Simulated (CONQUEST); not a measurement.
# CdSe: 7 runs along one coordinate

System: CdSe (P6₃mc, 8 atoms in the cell).
Method: Kohn-Sham DFT of a periodic cell, LDA, PseudoDojo NC LDA, no spin polarisation (CONQUEST 1.3).

The 7 runs differ only in the geometry, by an even scaling of the cell at fixed fractional positions. The structure derives from an entry of the Crystallography Open Database.

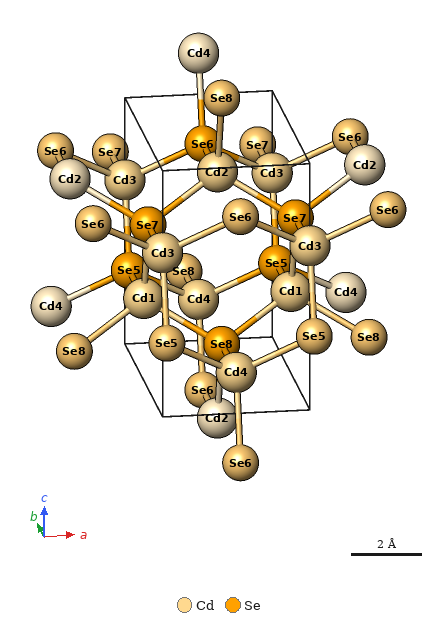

Figure 1. The structure of run 4 (ball-and-stick view of the cell of the calculation, seen at an oblique angle; neighbours outside the cell are drawn fainter; atoms are numbered from 1 in the order of the input).

## Input of run 4
```
IO.Title CdSe
IO.Coordinates coords.dat
IO.FractionalAtomicCoords T
IO.Iprint 2
IO.Iprint_init 1
General.NumberOfSpecies 2
General.PseudopotentialType hamann
AtomMove.TypeOfRun static
AtomMove.FullStress T
Grid.PointsAlongX 48
Grid.PointsAlongY 72
Grid.PointsAlongZ 72
DM.SolutionMethod diagon
Diag.MPMesh T
Diag.GammaCentred T
Diag.MPMeshX 6
Diag.MPMeshY 4
Diag.MPMeshZ 4
Diag.kT 0.00183747
minE.SCTolerance 1e-6
SC.MaxIters 100
IO.AtomChargeOutput T
%block ChemicalSpeciesLabel
1 112.410 Cd
2 78.960 Se
%endblock
```

Command:
```bash
Conquest
```

Lattice vectors (Å) and fractional positions of run 4:
```
   4.300000    0.000000    0.000000
   0.000000    7.020000    0.000000
   0.000000    0.000000    7.447818
Cd  0.000000  0.500000  0.333333
Cd  0.500000  0.500000  0.833333
Cd  0.000000  0.000000  0.666667
Cd  0.500000  0.000000  0.166667
Se  0.000000  0.885000  0.333333
Se  0.500000  0.885000  0.833333
Se  0.000000  0.385000  0.666667
Se  0.500000  0.385000  0.166667
```

Run 6 has the same physical settings and fractional positions; its lattice vectors (Å) are:
```
   4.356585    0.000000    0.000000
   0.000000    7.112379    0.000000
   0.000000    0.000000    7.545827
```

## Results, with one run withheld

| run | volume per atom (Å³) | free energy per atom, from the lowest run given (meV) | pressure (GPa) | gap on the mesh (eV) |
| --- | --- | --- | --- | --- |
| 1 | 26.416 | 10.61 | 2.91 | 0.78 |
| 2 | 26.978 | 2.91 | 1.48 | 0.72 |
| 3 | 27.540 | 0.00 | 0.19 | 0.66 |
| 4 | 28.102 | 1.26 | −0.91 | 0.61 |
| 5 | 28.665 | 6.11 | −1.85 | 0.55 |
| 6 | 29.227 | ? | ? | ? |
| 7 | 29.789 | 25.26 | −3.57 | 0.45 |

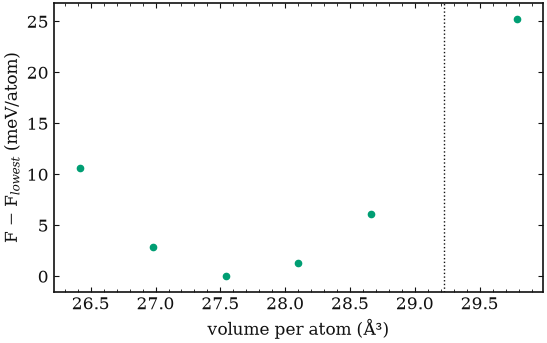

Figure 2. Free energy per atom of the runs given; the dotted line marks run 6.

What should run 6 give?

A cubic polynomial in V^(−2/3) (the Birch–Murnaghan form), fitted to the 6 runs given, misses them by at most 0.03 meV per atom. With x = V^(−2/3) − 0.10876 Å⁻², it reads F = 0.27582 − 1135.7 x + 9.1515e+05 x² + 5.2583e+06 x³ (meV per atom). At run 6 it gives 14.28 meV per atom, and the run itself gives 14.18. The slope of the fit gives a pressure −dF/dV of −2.74 GPa there, and the run prints −2.74 GPa. The fit has its minimum at 27.645 Å³ per atom, where V d²F/dV² gives 57 GPa. Cell shape and fractional positions are held, so this is the stiffness under even scaling; the relaxed bulk modulus wasn't computed. The gap on the mesh goes, without turning, from 0.78 eV in run 1 to 0.45 eV in run 7; run 6 has 0.50 eV. These are gaps of this functional on this mesh, which can miss the band edges; they aren't the measured gap.

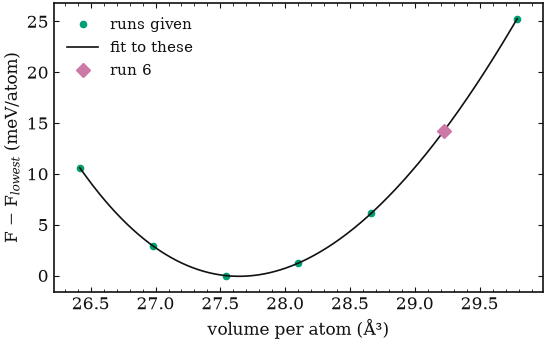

Figure 3. The fit and the withheld run.

## Some lines of the output (run 6)
```
[...]
          DFT Total Energy                 :     -1185.872199610622829 Ha
          Free Energy (E-TS)               :     -1185.935654523142830 Ha
          DFT Total Energy                 :     -1185.929018628411086 Ha
          Free Energy (E-TS)               :     -1185.932392692440771 Ha
          DFT Total Energy                 :     -1185.931773519428816 Ha
          Free Energy (E-TS)               :     -1185.931844632494631 Ha
          DFT Total Energy                 :     -1185.931834668957663 Ha
          Free Energy (E-TS)               :     -1185.931841941502398 Ha
          DFT Total Energy                 :     -1185.931835606439336 Ha
          Free Energy (E-TS)               :     -1185.931842044947643 Ha
          DFT Total Energy                 :     -1185.931836020560922 Ha
      | Free Energy as E-TS      =     -1185.931842044947643 Ha
      |* DFT total energy        =     -1185.931836020560922 Ha
    force: Average pressure:     -2.73667562 GPa
```

Notes: With a small basis of atomic orbitals these values can differ much from converged plane-wave results.

Run times: 7 timed runs behind this (LDA equation of state) needed 56 to 73 s of wall time each (median 59 s), on one thread of Intel Xeon 6975P-C (Granite Rapids). The hosts were shared with other jobs, which can slow a run.
